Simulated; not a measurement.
## WS2: 9 runs along one coordinate

System: WS2 (P2₁/m, 6 atoms in the cell).
Method: DFT PBEsol, scalar-relativistic, plane waves, PAW, no spin polarisation.

The 9 runs differ only in the geometry, by a shift of atoms along one path in a fixed cell. The shift s is measured from run 5: W1 moves along the Cartesian direction (0.71, 0.71, 0.00), and W2, S3, S4, S5 and S6 with it in fixed proportion. The structure derives from an entry of the Crystallography Open Database.

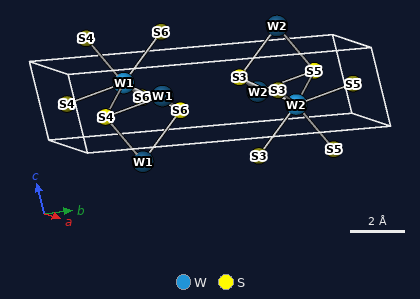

Figure 1. The structure of run 5 (ball-and-stick view of the cell of the calculation, set on other vectors, seen slightly off an axis; neighbours outside the cell are drawn fainter; atoms are numbered from 1 in the order of the input).

## Input of run 5
```yaml
crystal:
  lattice:
    - [3.1461313781, 0.0, 0.0]
    - [-1.5730656891, 2.7246296971, 0.0]
    - [0.0, 0.0, 12.6917314098]
  atoms:
    - { symbol: W, position: [0.3687849702, 0.6926190661, 0.25] }
    - { symbol: W, position: [0.6312150298, 0.3073809339, 0.75] }
    - { symbol: S, position: [0.2980483867, 0.640836293, 0.626489117] }
    - { symbol: S, position: [0.7019516133, 0.359163707, 0.126489117] }
    - { symbol: S, position: [0.2980483867, 0.640836293, 0.873510883] }
    - { symbol: S, position: [0.7019516133, 0.359163707, 0.373510883] }
basis:
  ecutwfc: 420
kpoints:
  mp_grid: { grid: [12, 12, 2] }
hamiltonian:
  xc: pbesol
scf:
  occupations: { method: gaussian, width: 0.05 }
output:
  forces: true
  stress: true
  eigenvalues: true
```

Command:
```bash
dft run input.yaml --threads 2 --pin off --max-ram 5120MiB --backend cpu --events-out ev --progress --plain --runs-dir out
```

Run 6 differs from it as follows:
```diff
-    - { symbol: W, position: [0.3687849702, 0.6926190661, 0.25] }
-    - { symbol: W, position: [0.6312150298, 0.3073809339, 0.75] }
-    - { symbol: S, position: [0.2980483867, 0.640836293, 0.626489117] }
-    - { symbol: S, position: [0.7019516133, 0.359163707, 0.126489117] }
-    - { symbol: S, position: [0.2980483867, 0.640836293, 0.873510883] }
-    - { symbol: S, position: [0.7019516133, 0.359163707, 0.373510883] }
+    - { symbol: W, position: [0.4042366071, 0.7185714655, 0.25] }
+    - { symbol: W, position: [0.5957633929, 0.2814285345, 0.75] }
+    - { symbol: S, position: [0.26276344, 0.6150059193, 0.626489117] }
+    - { symbol: S, position: [0.73723656, 0.3849940807, 0.126489117] }
+    - { symbol: S, position: [0.26276344, 0.6150059193, 0.873510883] }
+    - { symbol: S, position: [0.73723656, 0.3849940807, 0.373510883] }
```

## Results, with one run withheld

```tsv
run	shift s of W1 (Å)	free energy per atom, from the lowest run given (meV)	pressure (GPa)	gap on the mesh (eV)	force along the path (eV/Å)
1	−0.5000	5.22	0.24	1.08	0.110
2	−0.4000	3.28	0.16	1.09	0.119
3	−0.3000	1.40	0.08	1.09	0.102
4	−0.2000	0.00	0.03	1.10	0.062
5	0.0000	0.08	0.03	1.10	−0.075
6	0.1000	?	?	?	?
7	0.2000	5.15	0.22	1.08	−0.223
8	0.2500	7.13	0.30	1.07	−0.250
9	0.3000	9.30	0.38	1.06	−0.270
```

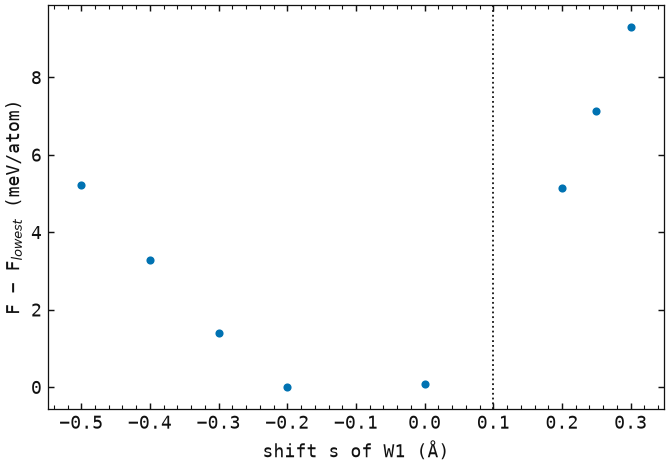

Figure 2. Free energy per atom of the runs given; the dotted line marks run 6.

What should run 6 give?

A cubic polynomial in the coordinate, fitted to the 8 runs given, misses them by at most 0.21 meV per atom. With x = s + 0.0812, it reads F = −0.28835 + 2.1076 x + 49.988 x² + 30.906 x³ (meV per atom). At run 6 it gives 1.92 meV per atom, and the run itself gives 1.99. The slope of the fit gives a force −dF/ds of −0.140 eV/Å along the path (summed over the atoms that move), and the printed forces give −0.154 eV/Å. The fit has its minimum at s = −0.1027 Å. The gap on the mesh lies between 1.06 eV (run 9) and 1.10 eV (run 4); run 6 has 1.09 eV. These are gaps of this functional on this mesh, which can miss the band edges; they aren't the measured gap.

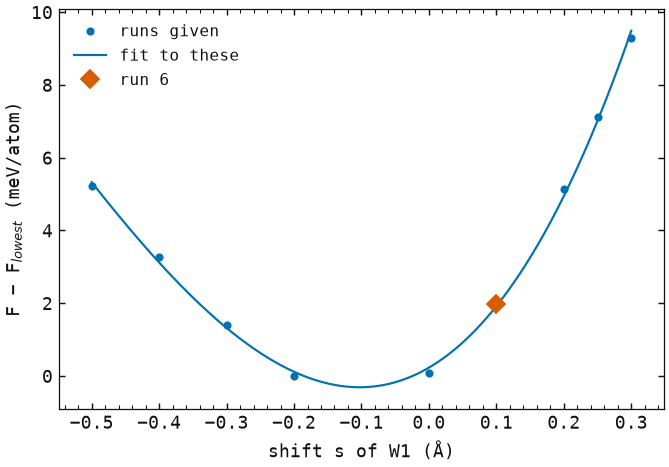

Figure 3. The fit and the withheld run.

## Output, shortened to warnings, some set-up lines, iterations and results (run 6)
```
Basis set: ecut = 420 eV, 2107 PW (Γ), exchange–correlation on 48×48×180 points (8 copies of the dense FFT grid, shifted against one another)
Symmetry: 4 space group operations
k-points: 148 of 288
Initial density: superposition of atomic densities (neutral atoms: chi_scale 0, normalization atom), corrected by the library's trained network
[...]
SCF iter   1: F=—  HF=-24058.162134 eV  |F-HF|=—  |Δ(HF+E_count)|=         —  Δρ=8.71e-3  dr2=1.54e-1  ethr=1.77e-3  ⟨swp⟩=6.2  Hψ=22190  notcnv=0
SCF iter   2: F=—  HF=-24058.142527 eV  |F-HF|=—  |Δ(HF+E_count)|=   1.96e-2  Δρ=3.17e-3  dr2=5.33e-3  ethr=2.96e-4  ⟨swp⟩=2.5  Hψ=7261  notcnv=0  defer=230
SCF iter   3: F=—  HF=-24058.143913 eV  |F-HF|=—  |Δ(HF+E_count)|=   1.39e-3  Δρ=1.78e-3  dr2=1.63e-3  ethr=1.02e-5  ⟨swp⟩=2.2  Hψ=6454  notcnv=0  defer=230
SCF iter   4: F=—  HF=-24058.144590 eV  |F-HF|=—  |Δ(HF+E_count)|=   6.77e-4  Δρ=7.00e-4  dr2=2.54e-4  ethr=3.13e-6  ⟨swp⟩=2.4  Hψ=7232  notcnv=0  defer=230
SCF iter   5: F=—  HF=-24058.144728 eV  |F-HF|=—  |Δ(HF+E_count)|=   1.38e-4  Δρ=1.43e-4  dr2=1.35e-5  ethr=4.88e-7  ⟨swp⟩=2.5  Hψ=7383  notcnv=0  defer=230
SCF iter   6: F=—  HF=-24058.144706 eV  |F-HF|=—  |Δ(HF+E_count)|=   2.18e-5  Δρ=1.63e-5  dr2=3.36e-7  ethr=2.59e-8  ⟨swp⟩=2.0  Hψ=6848  notcnv=0  defer=230
SCF iter   7: F=-24058.144707 eV  HF=-24058.144707 eV  |F-HF|=2.04e-9  |Δ(HF+E_count)|=   2.29e-7  Δρ=2.41e-6  dr2=7.83e-9  ethr=1.92e-10  ⟨swp⟩=10.0  Hψ=23557  notcnv=0
SCF 1 converged in 7 iterations: F = -24058.144707 eV  dr2 = 7.83e-9
SCF converged after 7 iterations
Free energy (F): -24058.144707 eV
Harris-Foulkes:  -24058.144707 eV  (|F-HF|=2.04e-9)
Internal energy: -24058.144707 eV  (E = F + TS)
E sigma→0 (E₀):  -24058.144707 eV
Fermi energy:    11.689684 eV
--- Per-component energies (eV) ---
  E_band       = -396.989914
  E_kinetic    = 1334.045836
  E_local      = -3770.850034  (includes V_loc(G=0)·N_el)
  E_nonlocal   = 120.683788
  E_hartree    = 1512.101977
  E_xc         = -917.593102
  E_vxc        = -830.225855  (∫ρ·V_xc dr)
  E_paw        = -19209.063931  (= ΣΔE_a)
  E_vpaw       = -274.846643  (= ΣTr[D̂ρ^β])
  E_aug_tail   = -0.000132  (compensation charges beyond the density's cutoff)
  E_ewald      = -3128.160491
  E_core_change = 0.691382  (= ΣΔE_core)
  E_smearing   = -0.000000  (= −TS)
  E_closure    = 0.000000  (closes the sum)
  Σ components = -24058.144707   (vs F -24058.144707, Δ=0.00e0)
--- Forces (eV/Å), atoms counted from 1 ---
  atom   1  W     -0.03969995    -0.03461507     0.00000000
  atom   2  W      0.03969995     0.03461507     0.00000000
  atom   3  S      0.01209288     0.00519730     0.01972159
  atom   4  S     -0.01209288    -0.00519730     0.01972159
  atom   5  S      0.01209288     0.00519730    -0.01972159
  atom   6  S     -0.01209288    -0.00519730    -0.01972159
  max |Σ_I F_I| component: 6.94e-18 eV/Å
--- Stress (GPa, compression-positive) ---
        0.043313      -0.010289       0.000000
       -0.010289       0.015388       0.000000
        0.000000       0.000000       0.248121
  P = ⅓ Tr σ = 0.1023 GPa (1.023 kbar)
```

Notes: Spin–orbit coupling is left out, which matters for W.

Run times: 9 timed runs behind this (PBEsol single point; inputs of 6 atoms) took 8.4 to 10 s of wall time each (median 9.3 s), on 2 threads of Intel Xeon Platinum 8488C (Sapphire Rapids). The hosts were shared, so the times are rough. The program was a development build.
